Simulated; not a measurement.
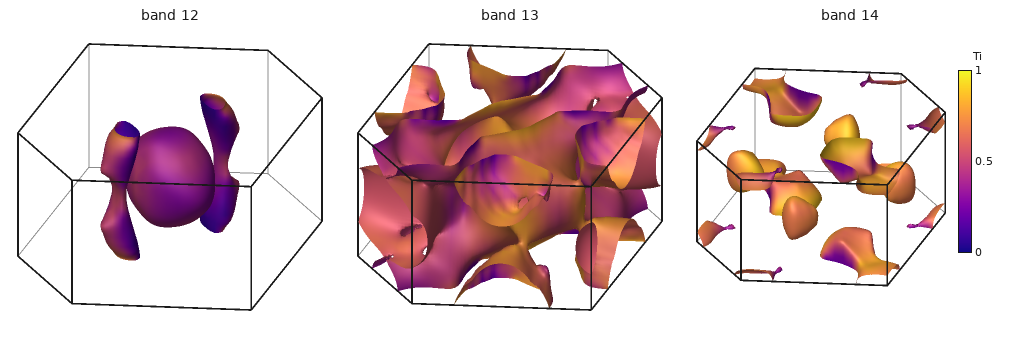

Fermi surface of TiNb (space group Cmmm, No. 65), coloured by the weight of the states on Ti (Voronoi cells).

All numbers here come from an electronic-structure code, DFT PBE, scalar-relativistic, plane waves, PAW; levels and slopes on a dense k mesh at the converged density. No spin polarisation. Mesh 22×22×14, interpolated with the band slopes. Cell and positions as given, without relaxation. The cell comes from a database of computed structures, not from a measurement.

How much Ti character do the sheets have, and what else?

Band 12: Nb (63 %) and Ti (37 %). Band 13: Ti (59 %) and Nb (41 %). Band 14: Ti (71 %) and Nb (29 %).

Spin-orbit coupling is left out; with Nb it can split, shift or remove sheets. A magnetic state wasn't tried and may lie lower. The mesh is coarse (steps of 0.11 Å⁻¹).

Time and hardware: the run behind this (2 atoms in its input) took 30 s of wall time on one thread of Arm Neoverse V2, with a peak memory of 0.58 GiB. The host was shared, and the program was a development build.
